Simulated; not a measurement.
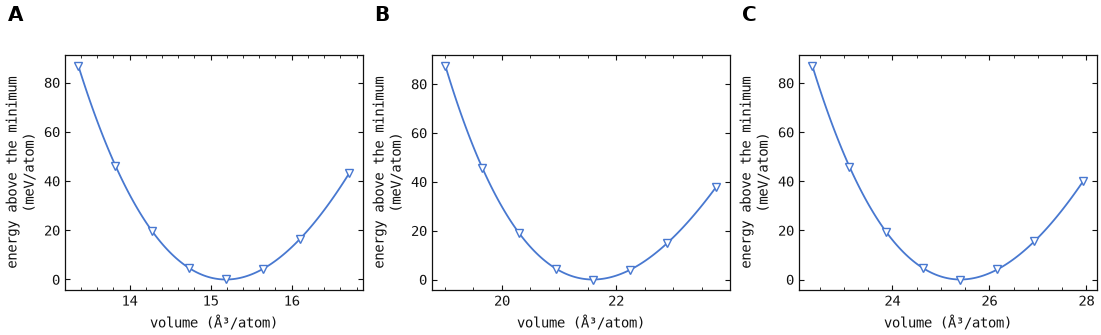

Each panel shows the energy above the minimum against volume for one of these solids: CdS, P6_3mc (No. 186); SrAg₅, P6/mmm (No. 191); TiB, F-43m (No. 216).

Computed with an electronic-structure code: third-order Birch-Murnaghan fit to density functional energies at scaled volumes of the given relaxed cell, shape and atoms relaxed at each volume (as far as symmetry leaves them free); energies count from the fitted minimum; plane waves with PAW datasets, Γ-centred k mesh. Level: r2SCAN, no spin polarisation.

Q: Which panel belongs to which solid?

A: A is TiB (energy above the minimum from 0.0 meV/atom to 86.7 meV/atom, V0 15.19 Å³/atom, B0 105 GPa); B is SrAg₅ (energy above the minimum from 0.0 meV/atom to 87.4 meV/atom, V0 21.59 Å³/atom, B0 68.8 GPa); C is CdS (energy above the minimum from 0.0 meV/atom to 86.9 meV/atom, V0 25.4 Å³/atom, B0 60.3 GPa).

Timing: 23 of the runs behind this (inputs of 2 to 6 atoms) took 6.7 s to 2.3 min of wall time each (median 54 s), on one thread of AMD EPYC 7R43 (Zen 3) or Intel Xeon at 2.5 GHz (Skylake/Cascade Lake). The hosts were shared, and the program was a development build.
